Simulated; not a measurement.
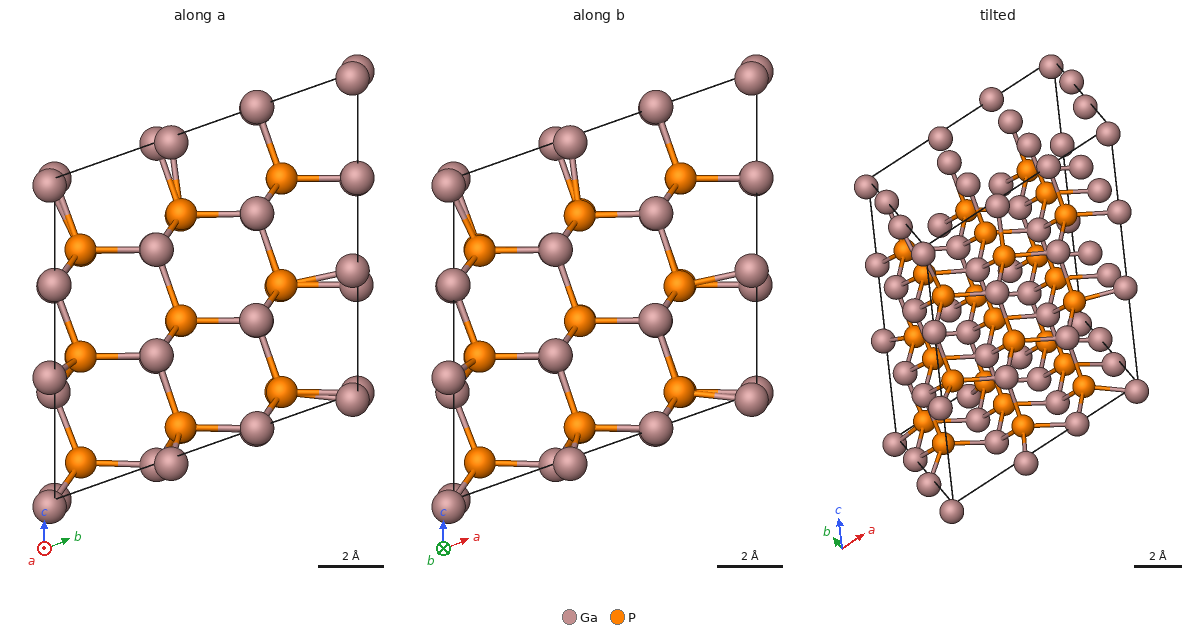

A ball-and-stick picture of a crystal structure, seen along the a axis, along the b axis and slightly off an axis. Lines trace the edges of the simulation cell.

The composition is Ga27P26.

Question: Describe the environment of the P atoms.

Answer: Four Ga in a distorted tetrahedral arrangement at about 2.3 to 2.4 Å.

Question: Describe the connectivity.

Answer: The bonds build a three-dimensional framework.

It goes back to a structure as deposited in the Crystallography Open Database, repeated into a supercell with a point defect put in. The atoms were relaxed in a fixed cell with DFT, PBE, plane-wave PAW, scalar-relativistic.

At this level of theory the run's own cell isn't at rest (compressed, at 4 GPa), so its distances can differ from those at equilibrium, the more so the softer the solid.

The run behind this (53 atoms in its input) took 2.9 min on 4 threads of Arm Neoverse V2, with a peak memory of 4.9 GiB. The host was shared, so the time is rough. The program was a development build.
